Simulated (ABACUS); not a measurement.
# Single-point calculation at one volume of an equation of state of WC (part 2 of 2)

Continued. System: WC (P-6m2, 2 atoms in the cell). Method: Kohn-Sham DFT of a periodic cell, PBE, PseudoDojo NC SR 0.4.1 PBE standard, no spin polarisation (ABACUS 3.10.1); cutoff 1360.57 eV, 10×10×9 k-mesh, fermi-dirac of 0.05 eV. The structure derives from an entry of the Crystallography Open Database. It belongs to a series of runs on one base structure; here: volume scaled by 1.02. The settings are looser than a standard set-up, so the numbers are not reference values.

Geometry of the input (Å; fractional positions):
```
2.9257  0.0000  0.0000
-1.4629  2.5338  0.0000
0.0000  0.0000  2.8554
W  0.0000  0.0000  0.0000
C  0.6667  0.3333  0.5000
```

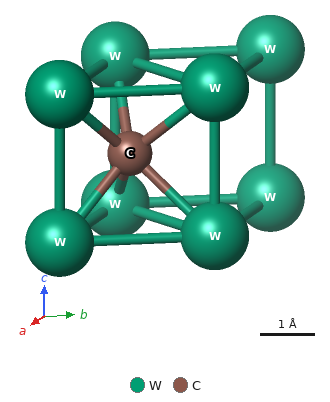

*The input geometry (ball-and-stick view of the cell of the calculation, seen slightly off an axis).*

**Output, continued**
```
----------------------------------------------------------
 E_KohnSham     -163.4338009416      -2223.6309386031
 E_Harris       -165.5041816087      -2251.7999127047
 E_Fermi        1.5563863478         21.1757226194
----------------------------------------------------------

 LCAO ALGORITHM --------------- ION=   1  ELEC=   2--------------------------------

 Density error is 0.108745685625
----------------------------------------------------------
     Energy           Rydberg                 eV
----------------------------------------------------------
 E_KohnSham     -163.5394896618      -2225.0689074125
 E_Harris       -161.2873149630      -2194.4264986180
 E_Fermi        1.5077458420         20.5139345871
----------------------------------------------------------

 LCAO ALGORITHM --------------- ION=   1  ELEC=   3--------------------------------

 Density error is 0.0112798456022
----------------------------------------------------------
     Energy           Rydberg                 eV
----------------------------------------------------------
 E_KohnSham     -163.6353669448      -2226.3733847702
 E_Harris       -163.7643783644      -2228.1286751831
 E_Fermi        1.5406064741         20.9610264239
----------------------------------------------------------

 LCAO ALGORITHM --------------- ION=   1  ELEC=   4--------------------------------

 Density error is 0.00248025804244
----------------------------------------------------------
     Energy           Rydberg                 eV
----------------------------------------------------------
 E_KohnSham     -163.6360018769      -2226.3820234646
 E_Harris       -163.5816254745      -2225.6421945556
 E_Fermi        1.5384447218         20.9316142743
----------------------------------------------------------

 LCAO ALGORITHM --------------- ION=   1  ELEC=   5--------------------------------

 Density error is 0.000231538305066
----------------------------------------------------------
     Energy           Rydberg                 eV
----------------------------------------------------------
 E_KohnSham     -163.6360455711      -2226.3826179549
 E_Harris       -163.6400426654      -2226.4370012119
 E_Fermi        1.5395687205         20.9469070617
----------------------------------------------------------

 LCAO ALGORITHM --------------- ION=   1  ELEC=   6--------------------------------

 Density error is 2.32770084625e-05
----------------------------------------------------------
     Energy           Rydberg                 eV
----------------------------------------------------------
 E_KohnSham     -163.6360459314      -2226.3826228567
 E_Harris       -163.6357615053      -2226.3787530416
 E_Fermi        1.5395150268         20.9461765214
----------------------------------------------------------

 LCAO ALGORITHM --------------- ION=   1  ELEC=   7--------------------------------

 Density error is 8.52625921607e-07
----------------------------------------------------------
     Energy           Rydberg                 eV
----------------------------------------------------------
 E_KohnSham     -163.6360459314      -2226.3826228571
 E_Harris       -163.6360531500      -2226.3827210713
 E_Fermi        1.5395298980         20.9463788548
----------------------------------------------------------

 LCAO ALGORITHM --------------- ION=   1  ELEC=   8--------------------------------

 Density error is 6.11569663411e-08
----------------------------------------------------------
     Energy           Rydberg                 eV
----------------------------------------------------------
 E_KohnSham     -163.6360459315      -2226.3826228584
 E_KS(sigma->0) -163.6358998580      -2226.3806354259
 E_Harris       -163.6360468756      -2226.3826357036
 E_band         -4.3004081604        -58.5100547072
 E_one_elec     -13.1911565069       -179.4748917041
 E_Hartree      18.3044325594        249.0445814651
 E_xc           -37.5949763836       -511.5058949924
 E_Ewald        -131.1540534533      -1784.4424427620
 E_entropy(-TS) -0.0002921471        -0.0039748651
 E_descf        0.0000000000         0.0000000000
 E_exx          0.0000000000         0.0000000000
 E_Fermi        1.5395298835         20.9463786569
----------------------------------------------------------

 charge density convergence is achieved
 final etot is -2226.3826229 eV
 EFERMI = 20.946378657 eV

 STATE ENERGY(eV) AND OCCUPATIONS    NSPIN == 1
 1/70 kpoint (Cartesian) = 0.0000 0.0000 0.0000 (600 pws)
       1       -53.2975     0.00222222
       2       -17.4153     0.00222222
       3       -17.2733     0.00222222
       4       -17.2733     0.00222222
       5        6.10717     0.00222222
       6        16.0857     0.00222222
       7        17.1123     0.00222222
       8        17.1123     0.00222222
       9        21.0388    0.000302446
      10        23.6493    7.39834e-27
      11        23.6493    7.39834e-27
      12        26.6574    5.51380e-53
      13        26.6574    5.51380e-53

 2/70 kpoint (Cartesian) = -0.034179 0.019733 0.0000 (599 pws)
       1       -53.2923      0.0133333
       2       -17.4048      0.0133333
       3       -17.3526      0.0133333
       4       -17.2914      0.0133333
       5        6.36033      0.0133333
       6        16.1544      0.0133333
       7        16.7895      0.0133333
       8        17.3696      0.0133333
       9        20.1319      0.0133333
      10        23.5714    2.11054e-25
      11        24.6631    6.94858e-35
      12        26.2381    1.44981e-48
      13        26.5040    7.11679e-51

 3/70 kpoint (Cartesian) = -0.068359 0.039467 0.0000 (597 pws)
       1       -53.2786      0.0133333
       2       -17.5557      0.0133333
       3       -17.3772      0.0133333
       4       -17.3386      0.0133333
       5        7.06446      0.0133333
       6        15.4724      0.0133333
       7        16.9620      0.0133333
       8        18.0889      0.0133333
       9        18.8093      0.0133333
      10        23.3712    1.15705e-23
      11        25.3722    4.81598e-41
      12        26.1115    1.82318e-47
      13        26.2136    2.36731e-48

 4/70 kpoint (Cartesian) = -0.10254 0.059200 0.0000 (598 pws)
       1       -53.2617      0.0133333
       2       -17.7975      0.0133333
       3       -17.3960      0.0133333
       4       -17.3427      0.0133333
       5        8.06688      0.0133333
       6        14.4977      0.0133333
       7        17.3595      0.0133333
       8        17.7613      0.0133333
       9        19.0923      0.0133333
      10        23.1312    1.40618e-21
      11        24.7754    7.35038e-36
      12        25.6370    2.41437e-43
      13        27.4411    5.15413e-59

 5/70 kpoint (Cartesian) = -0.13672 0.078934 0.0000 (594 pws)
       1       -53.2480      0.0133333
       2       -17.9853      0.0133333
       3       -17.4418      0.0133333
       4       -17.3145      0.0133333
       5        9.08494      0.0133333
       6        13.8381      0.0133333
       7        17.1085      0.0133333
       8        17.3138      0.0133333
       9        20.0311      0.0133333
      10        22.9427    6.09149e-20
      11        25.0059    7.31211e-38
      12        25.2471    5.87722e-40
      13        28.1589    3.00402e-65

 6/70 kpoint (Cartesian) = 0.17090 0.29600 0.0000 (619 pws)
       1       -53.2427     0.00666667
       2       -18.0545     0.00666667
       3       -17.4591     0.00666667
       4       -17.3037     0.00666667
       5        9.56349     0.00666667
       6        13.6405     0.00666667
       7        16.8874     0.00666667
       8        17.1343     0.00666667
       9        20.4307     0.00666645
      10        22.8721    1.25180e-19
      11        25.0909    6.67947e-39
      12        25.3710    2.46569e-41
      13        28.3864    1.58864e-67

[... levels at 64 further k points ...]

 correction force for each atom along direction 1 is 0.168511
 correction force for each atom along direction 2 is -0.0668672
 correction force for each atom along direction 3 is 0.0144023
------------------------------------------------------------------------------------------
 TOTAL-FORCE (eV/Angstrom)
------------------------------------------------------------------------------------------
                        W1         0.0000000000         0.0000000000         0.0000000000
                        C1         0.0000000000         0.0000000000         0.0000000000
------------------------------------------------------------------------------------------

----------------------------------------------------------------
 TOTAL-STRESS (KBAR)
----------------------------------------------------------------
        20.4211188847         0.0000000004         0.0000000000
         0.0000000004        20.4211188845        -0.0000000000
         0.0000000000        -0.0000000000        21.9775386948
----------------------------------------------------------------
 TOTAL-PRESSURE: 20.939925 KBAR

 --------------------------------------------
 !FINAL_ETOT_IS -2226.3826228584284763 eV
 --------------------------------------------
```

**Standard output**
```
ABACUS 4,Local thread limit: 128
v3.10.1

               Atomic-orbital Based Ab-initio Computation at UStc

%%%%%%%%%%%%%%%%%%%%%%%%%%%%%%%%%%%%%%%%%%%%%%%%%%%%%%%%%%%%%%%%%%%%%%%%%%%%%%%%%%%%%%%%%%%%%%%%%%%%%%%%%
 Warning: the number of valence electrons in pseudopotential > 6 for W: [Xe] 4f14 5d4 6s2
 Pseudopotentials with additional electrons can yield (more) accurate outcomes, but may be less efficient.
 If you're confident that your chosen pseudopotential is appropriate, you can safely ignore this warning.
%%%%%%%%%%%%%%%%%%%%%%%%%%%%%%%%%%%%%%%%%%%%%%%%%%%%%%%%%%%%%%%%%%%%%%%%%%%%%%%%%%%%%%%%%%%%%%%%%%%%%%%%%

 UNIFORM GRID DIM        : 36 * 36 * 36
 UNIFORM GRID DIM(BIG)   : 12 * 12 * 12
 ---------------------------------------------------------
 Self-consistent calculations for electrons
 ---------------------------------------------------------
 SPIN    KPOINTS         PROCESSORS  THREADS     NBASE
 1       70              4           4           14
 ---------------------------------------------------------
 Use Systematically Improvable Atomic bases
 ---------------------------------------------------------
 ELEMENT ORBITALS        NBASE       NATOM       XC
 W       2s1p1d-7au      10          1
 C       1s1p-6au        4           1
 ---------------------------------------------------------
 Initial plane wave basis and FFT box
 ---------------------------------------------------------
 -------------------------------------------
 SELF-CONSISTENT :
 -------------------------------------------
 START CHARGE      : atomic
 ITER       ETOT/eV          EDIFF/eV         DRHO
 GE1     -2.22363094e+03   0.00000000e+00   1.1640e-01
 GE2     -2.22506891e+03  -1.43796881e+00   1.0875e-01
 GE3     -2.22637338e+03  -1.30447736e+00   1.1280e-02
 GE4     -2.22638202e+03  -8.63869440e-03   2.4803e-03
 GE5     -2.22638262e+03  -5.94490314e-04   2.3154e-04
 GE6     -2.22638262e+03  -4.90179839e-06   2.3277e-05
 GE7     -2.22638262e+03  -4.74864156e-10   8.5263e-07
 GE8     -2.22638262e+03  -1.28190120e-09   6.1157e-08
----------------------------------------------------------------
 TOTAL-STRESS (KBAR)
----------------------------------------------------------------
        20.4211188847         0.0000000004         0.0000000000
         0.0000000004        20.4211188845        -0.0000000000
         0.0000000000        -0.0000000000        21.9775386948
----------------------------------------------------------------
 TOTAL-PRESSURE: 20.939925 KBAR
```

**File mulliken.txt**
```
 0
CALCULATE THE MULLIkEN ANALYSIS FOR EACH ATOM
 Total charge:	18
Decomposed Mulliken populations
0                              Zeta of W              Spin 1
s                                      0              2.0016
s                                      1              0.6202
SUM OVER M+Zeta                                       2.6218

pz                                     0              1.9989
px                                     0              1.9984
py                                     0              1.9985
SUM OVER M                                            5.9958
SUM OVER M+Zeta                                       5.9958

dz^2                                   0              1.0330
dxz                                    0              0.8602
dyz                                    0              0.8033
dx^2-y^2                               0              0.8350
dxy                                    0              1.1132
SUM OVER M                                            4.6446
SUM OVER M+Zeta                                       4.6446

SUM OVER M+Zeta+L                                    13.2622

Total Charge on atom:                  W             13.2622


1                              Zeta of C              Spin 1
s                                      0              1.4662
SUM OVER M+Zeta                                       1.4662

pz                                     0              1.0770
px                                     0              1.1169
py                                     0              1.0777
SUM OVER M                                            3.2716
SUM OVER M+Zeta                                       3.2716

SUM OVER M+Zeta+L                                     4.7378

Total Charge on atom:                  C              4.7378
```

**Results in brief**

- outcome: converged
- space group (tolerance 0.01 Å): P-6m2 (187)
- electrons treated: 18
- free energy: −2226.3826 eV
- Fermi energy: 20.946 eV
- gap on the k-point mesh: none (metallic)
- pressure: 2.09 GPa
- largest force (length of the vector): under 0.001 eV/Å

Settings noted for this run: volume scaled by 1.02. The settings depart from the standard set-up of this series, which can bear on the numbers. Points of doubt noted for this run: home made orbitals. Spin–orbit coupling is left out, which matters for W.

Hardware: 4 MPI ranks of AMD EPYC 7B13 (Zen 3). The host was shared with other jobs.
